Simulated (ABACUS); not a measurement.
Geometry relaxation of Ge (part 1 of 2)

System: Ge (Fd-3m, 2 atoms in the cell).
Method: Kohn-Sham DFT of a periodic cell, B86bPBE, PseudoDojo NC SR 0.5 PBE standard, no spin polarisation (ABACUS 3.10.1).

The structure derives from an entry of the Crystallography Open Database.

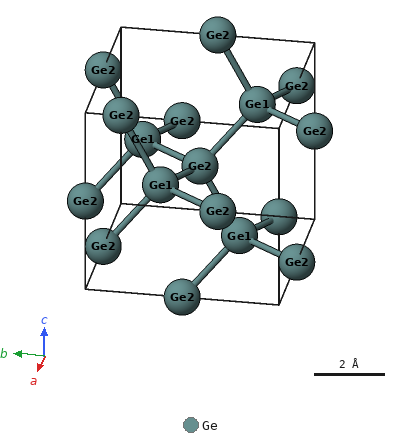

**Figure 1.** The input geometry (ball-and-stick view of the cell 4 times as large as that of the calculation, set on its symmetry axes, seen at an oblique angle; atoms are numbered from 1 in the order of the input).

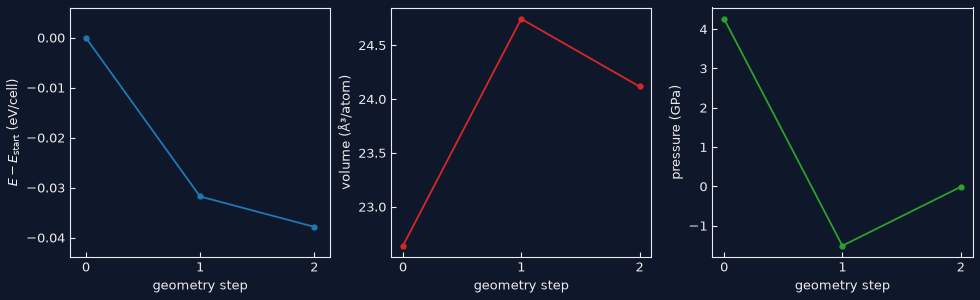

**Figure 2.** Progress of the relaxation, step by step (steps are counted from 0).

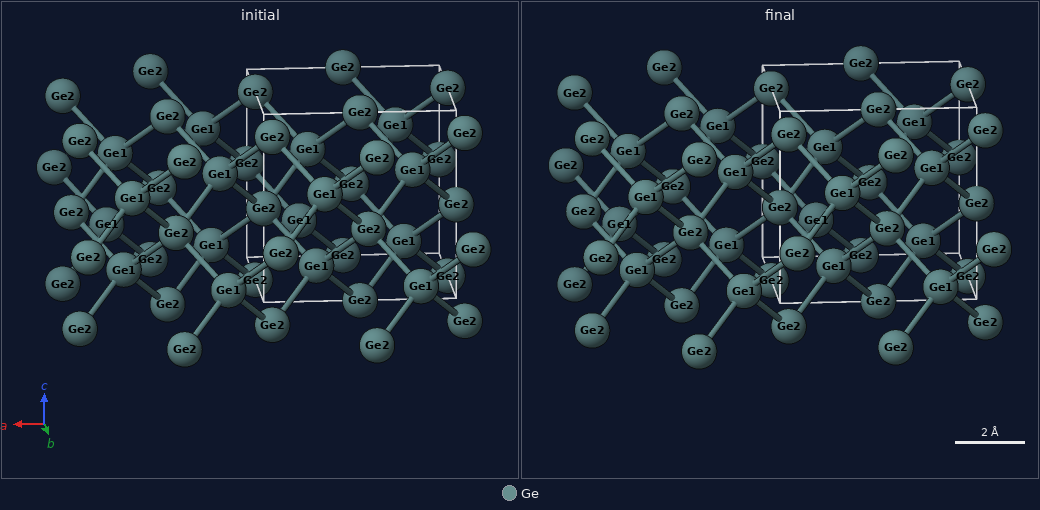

**Figure 3.** Before (left) and after (right) the relaxation, at one scale (ball-and-stick view of the cell 4 times as large as that of the calculation, set on its symmetry axes, repeated 2 × 2 × 1, seen at an oblique angle). The energy falls by 37.8 meV per cell of the calculation in 2 geometry steps. All forces vanish by symmetry, so only the cell relaxes. The pressure goes from 4.26 to −0.01 GPa. No atom moves by more than 0.005 Å relative to the cell. The drawn cell changes as follows: a = b = c 5.658 → 5.778 Å (+2.1 %); the volume changes by +6.5 %. Among the contacts that change: Ge1–Ge2 2.450 → 2.502 Å. The space group stays Fd-3m (No. 227). (Atoms are counted from 1 in the order of the input.)

These pictures come from the run below.

**The input**
```
INPUT_PARAMETERS
suffix              Ge
calculation         cell-relax
basis_type          pw
pseudo_dir          ./
symmetry            1
dft_functional      GGA_X_B86_MGC+GGA_C_PBE
ecutwfc             79
pseudo_rcut         10
nspin               1
nbands              18
ks_solver           dav
smearing_method     fd
smearing_sigma      0.00367493
scf_thr             1e-08
scf_nmax            100
mixing_type         broyden
mixing_beta         0.7
cal_force           1
cal_stress          1
relax_nmax          60
force_thr_ev        0.01
relax_method        cg
out_stru            1
stress_thr          1
kpar                4
```

**File STRU**
```
ATOMIC_SPECIES
Ge 72.6300 Ge.upf

LATTICE_CONSTANT
1.8897261246

LATTICE_VECTORS
0.0000000000 2.8289100000 2.8289100000
2.8289100000 0.0000000000 2.8289100000
2.8289100000 2.8289100000 0.0000000000

ATOMIC_POSITIONS
Cartesian

Ge
0.0
2
4.2433650000 4.2433650000 4.2433650000 1 1 1
2.8289100000 2.8289100000 2.8289100000 1 1 1
```

**File KPT**
```
K_POINTS
0
Gamma
6 6 6 0 0 0
```

Launch command:
```bash
OMP_NUM_THREADS=1 mpirun -np 4 abacus > log
```

**Log**
```
ABACUS v3.10.1

               Atomic-orbital Based Ab-initio Computation at UStc

 ------------------------------------------------------------------------------------

 READING GENERAL INFORMATION
                           global_out_dir = OUT.Ge/
                           global_in_card = INPUT
                               pseudo_dir = ./
                              orbital_dir =
                                    DSIZE = 4
                                    GSIZE = 1

 READING UNITCELL INFORMATION
                                    ntype = 1
                  lattice constant (Bohr) = 1.88973
              lattice constant (Angstrom) = 1

 READING ATOM TYPE 1
                               atom label = Ge
                      L=0, number of zeta = 1
                      L=1, number of zeta = 1
                      L=2, number of zeta = 1
             number of atom for this type = 2

                        TOTAL ATOM NUMBER = 2
CARTESIAN COORDINATES ( UNIT =       1.889726124600 Bohr ).
    atom                   x                   y                   z     mag                  vx                  vy                  vz
tauc_Ge1            4.2433650000        4.2433650000        4.2433650000  0.0000        0.0000000000        0.0000000000        0.0000000000
tauc_Ge2            2.8289100000        2.8289100000        2.8289100000  0.0000        0.0000000000        0.0000000000        0.0000000000

                          Volume (Bohr^3) = 305.551
                             Volume (A^3) = 45.278

 Lattice vectors: (Cartesian coordinate: in unit of a_0)
                   +0            +2.82891            +2.82891
             +2.82891                  +0            +2.82891
             +2.82891            +2.82891                  +0
 Reciprocal vectors: (Cartesian coordinate: in unit of 2 pi/a_0)
            -0.176747           +0.176747           +0.176747
            +0.176747           -0.176747           +0.176747
            +0.176747           +0.176747           -0.176747
 The esolver type has been set to : ksdft_pw

                PAO radial cut off (Bohr) = 10

 Read in pseudopotential file is Ge.upf
                     pseudopotential type = NC
          exchange-correlation functional = PBE
                 nonlocal core correction = 1
                        valence electrons = 14
                                     lmax = 2
                           number of zeta = 3
                     number of projectors = 6
                           L of projector = 0
                           L of projector = 0
                           L of projector = 1
                           L of projector = 1
                           L of projector = 2
                           L of projector = 2
 XC functional updated to : GGA_X_B86_MGC+GGA_C_PBE
          exchange-correlation functional = GGA_X_B86_MGC+GGA_C_PBE
     initial pseudo atomic orbital number = 18

 SETUP THE ELECTRONS NUMBER
            electron number of element Ge = 14
      total electron number of element Ge = 28
            AUTOSET number of electrons:  = 28
                           occupied bands = 14
                                   NBANDS = 18
                                   NLOCAL = 18

%%%%%%%%%%%%%%%%%%%%%%%%%%%%%%%%%%%%%%%%%%%%%%%%%%%%%%%%%%%%%%%%%%%%%%%%%%%%%%%%%%%%%%%%%%%%%%%%%%%%%%%%%%
 Warning: the number of valence electrons in pseudopotential > 4 for Ge: [Ar] 3d10 4s2 4p2
 Pseudopotentials with additional electrons can yield (more) accurate outcomes, but may be less efficient.
 If you're confident that your chosen pseudopotential is appropriate, you can safely ignore this warning.
%%%%%%%%%%%%%%%%%%%%%%%%%%%%%%%%%%%%%%%%%%%%%%%%%%%%%%%%%%%%%%%%%%%%%%%%%%%%%%%%%%%%%%%%%%%%%%%%%%%%%%%%%%

 SETUP THE PLANE WAVE BASIS
 energy cutoff for charge/potential (unit:Ry) = 316
            fft grid for charge/potential = [ 45, 45, 45 ]
                        fft grid division = [ 1, 1, 1 ]
        big fft grid for charge/potential = [ 45, 45, 45 ]
                                     nbxx = 91125
                                     nrxx = 91125

 SETUP PLANE WAVES FOR CHARGE/POTENTIAL
                    number of plane waves = 29003
                         number of sticks = 1261

 PARALLEL PW FOR CHARGE/POTENTIAL
     PROC   COLUMNS(POT)             PW
        1           1261          29003
 --------------- sum -------------------
        1           1261          29003
                            number of |g| = 308
                                  max |g| = 28.584
                                  min |g| = 0

----------- Double Check Mixing Parameters Begin ------------
mixing_type: broyden
mixing_beta: 0.7
mixing_gg0: 1
mixing_gg0_min: 0.1
mixing_ndim: 8
----------- Double Check Mixing Parameters End ------------

 LATTICE VECTORS: (CARTESIAN COORDINATE: IN UNIT OF A0)
                   +0            +2.82891            +2.82891
             +2.82891                  +0            +2.82891
             +2.82891            +2.82891                  +0
                       right hand lattice = 1
                                   NORM_A = 4.00068
                                   NORM_B = 4.00068
                                   NORM_C = 4.00068
                           ALPHA (DEGREE) = 60
                           BETA  (DEGREE) = 60
                           GAMMA (DEGREE) = 60

 The lattice vectors have been changed (STRU_SIMPLE.cif)

(for optimal symmetric configuration:)
                             BRAVAIS TYPE = 3
                     BRAVAIS LATTICE NAME = 03. Cubic F (face-centered)
                                    ibrav = 3
                                    IBRAV = 3
                                  BRAVAIS = FACE CENTERED CUBIC
                       LATTICE CONSTANT A = 5.65782
Original cell was already a primitive cell.
                        ROTATION MATRICES = 48
              PURE POINT GROUP OPERATIONS = 24
                   SPACE GROUP OPERATIONS = 48
                                       C2 = 3
                                       C3 = 8
                                       C4 = 0
                                       C6 = 0
                                       S1 = 6
                                       S3 = 0
                                       S4 = 6
                                       S6 = 0
                              POINT GROUP = T_d
               POINT GROUP IN SPACE GROUP = O_h

 SETUP K-POINTS
                                    nspin = 1
                   Input type of k points = Monkhorst-Pack(Gamma)
                                   nkstot = 216
                       right hand lattice = 1
(for reciprocal lattice: )
                             BRAVAIS TYPE = 2
                     BRAVAIS LATTICE NAME = 02. Cubic I (body-centered)
                                    ibrav = 2
                       right hand lattice = 1
(for k-lattice: )
                             BRAVAIS TYPE = 2
                     BRAVAIS LATTICE NAME = 02. Cubic I (body-centered)
                                    ibrav = 2
                       right hand lattice = 1
                        ROTATION MATRICES = 48
                               nkstot_ibz = 16
K-POINTS REDUCTION ACCORDING TO SYMMETRY
     IBZ    DIRECT_X    DIRECT_Y    DIRECT_Z  WEIGHT  ibz2bz
       1  0.00000000  0.00000000  0.00000000  0.0046       0
       2  0.16666667  0.16666667  0.16666667  0.0370       1
       3  0.33333333  0.33333333  0.33333333  0.0370       2
       4  0.50000000  0.50000000  0.50000000  0.0185       3
       5  0.16666667  0.16666667  0.00000000  0.0278       7
       6  0.33333333  0.33333333  0.16666667  0.1111       8
       7  0.50000000  0.50000000  0.33333333  0.1111       9
       8  0.50000000  0.33333333  0.33333333  0.1111      10
       9  0.33333333  0.16666667  0.16666667  0.0556      11
      10  0.33333333  0.33333333  0.00000000  0.0278      14
      11  0.50000000  0.50000000  0.16666667  0.1111      15
      12 -0.33333333  0.33333333  0.33333333  0.0556      16
      13  0.50000000  0.50000000  0.00000000  0.0139      21
      14  0.50000000  0.33333333  0.16666667  0.1111      51
      15  0.50000000  0.33333333 -0.33333333  0.1111      52
      16  0.50000000  0.33333333 -0.16666667  0.0556      58

                               nkstot now = 16
[... K-POINTS DIRECT COORDINATES: 16 rows ...]

           k-point number in this process = 4
       minimum distributed K point number = 4
[... stars of the k points ...]

[... K-POINTS CARTESIAN COORDINATES: 4 rows ...]

[... K-POINTS DIRECT COORDINATES: 4 rows ...]

 SETUP PLANE WAVES FOR WAVE FUNCTIONS
     energy cutoff for wavefunc (unit:Ry) = 79
              fft grid for wave functions = [ 45, 45, 45 ]
                    number of plane waves = 4279
                         number of sticks = 349

 PARALLEL PW FOR WAVE FUNCTIONS
     PROC   COLUMNS(POT)             PW
        1            349           4279
 --------------- sum -------------------
        1            349           4279

 SETUP NONLOCAL PSEUDOPOTENTIALS IN PLANE WAVE BASIS
 Ge non-local projectors:
 projector 1 L=0
 projector 2 L=0
 projector 3 L=1
 projector 4 L=1
 projector 5 L=2
 projector 6 L=2
      TOTAL NUMBER OF NONLOCAL PROJECTORS = 36

 Init Non-Local PseudoPotential table :
 Init Non-Local-Pseudopotential done.

                                     npwx = 3695

 Make real space PAO into reciprocal space.
       max mesh points in Pseudopotential = 1001
     dq(describe PAO in reciprocal space) = 0.01
                                    max q = 1785

 number of pseudo atomic orbitals for Ge is 3
WARNING: norm of atomic wavefunction # 3 of atomic type Ge is 0.999795, renormalized

 -------------------------------------------
 STEP OF RELAXATION : 1
 -------------------------------------------
                                 init_chg = atomic

 PW ALGORITHM --------------- ION=   1  ELEC=   1--------------------------------
 Notice: Threshold on eigenvalues was too large.
 hsover_error=0.28 > DRHO=0.0353596
 Origin diag ethr = 0.01
 New diag ethr = 0.000126284

 Density error is 0.0356173134305
                          Error Threshold = 0.000126284299898
----------------------------------------------------------
     Energy           Rydberg                 eV
----------------------------------------------------------
 E_KohnSham     -357.5425553459      -4864.6160301839
 E_Harris       -356.9605520284      -4856.6974688118
 E_Fermi        0.6797377464         9.2483064966
----------------------------------------------------------

 PW ALGORITHM --------------- ION=   1  ELEC=   2--------------------------------

 Density error is 0.00380883195977
                          Error Threshold = 0.000127204690823
----------------------------------------------------------
     Energy           Rydberg                 eV
----------------------------------------------------------
 E_KohnSham     -357.5429787105      -4864.6217903559
 E_Harris       -357.2022151643      -4859.9854644568
 E_Fermi        0.6956835077         9.4652597092
----------------------------------------------------------

 PW ALGORITHM --------------- ION=   1  ELEC=   3--------------------------------

 Density error is 4.31875460244e-05
                          Error Threshold = 1.36029712849e-05
----------------------------------------------------------
     Energy           Rydberg                 eV
----------------------------------------------------------
 E_KohnSham     -357.5432868981      -4864.6259834635
 E_Harris       -357.5380465104      -4864.5546843304
 E_Fermi        0.7049648263         9.5915385269
----------------------------------------------------------

 PW ALGORITHM --------------- ION=   1  ELEC=   4--------------------------------

 Density error is 5.25844817104e-06
                          Error Threshold = 1.54241235801e-07
```
